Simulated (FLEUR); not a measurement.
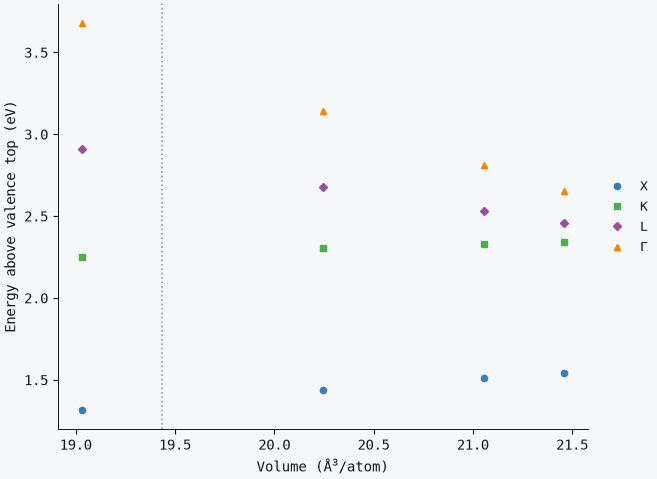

Lowest conduction level at each named k point, counted from the valence-band top at Γ. One run is left out (dotted line).

System: zincblende AlP, space group F-43m (No. 216), 2 atoms in the primitive cell. The cell is scaled uniformly. FLEUR MaX-R8.1 (later development tree); LDA, all-electron, no spin polarisation, no spin-orbit coupling, 8×8×8 k mesh, Fermi-Dirac smearing of 0.05 eV.

| volume | X (eV) | K (eV) | L (eV) | Γ (eV) |
| --- | --- | --- | --- | --- |
| 19.03 Å³/atom | 1.32 | 2.25 | 2.91 | 3.68 |
| 20.25 Å³/atom | 1.44 | 2.30 | 2.68 | 3.14 |
| 21.06 Å³/atom | 1.51 | 2.33 | 2.53 | 2.81 |
| 21.46 Å³/atom | 1.54 | 2.34 | 2.46 | 2.65 |

**Estimate the values at 19.44 Å³/atom.**

Fits through the other points against the logarithm of the volume give 1.36 eV at X, 2.27 eV at K, 2.83 eV at L and 3.50 eV at Γ (straight lines). The run itself gives 1.36, 2.27, 2.83 and 3.49 eV, within 0.01 eV of the estimates.

**What are the deformation potentials dE/d ln V?**

Straight lines against ln V have slopes of +1.9 eV at X, +0.8 eV at K, −3.8 eV at L and −8.5 eV at Γ.

**Which of these conduction levels is lowest, and does that change?**

The lowest is the one at X, over the whole range, so among these points the gap stays indirect.

LDA, GGA and most meta-GGA functionals understate gaps.

Cost: 5 timed runs behind this (LDA equation of state; inputs of 2 atoms) took 2.3 to 3 min of wall time each (median 2.5 min), on one thread of Arm Neoverse N1. Launch command: `inpgen -f crystal.txt -profile fastHighL; fleur_MPI`. The hosts were shared, so the times are rough.
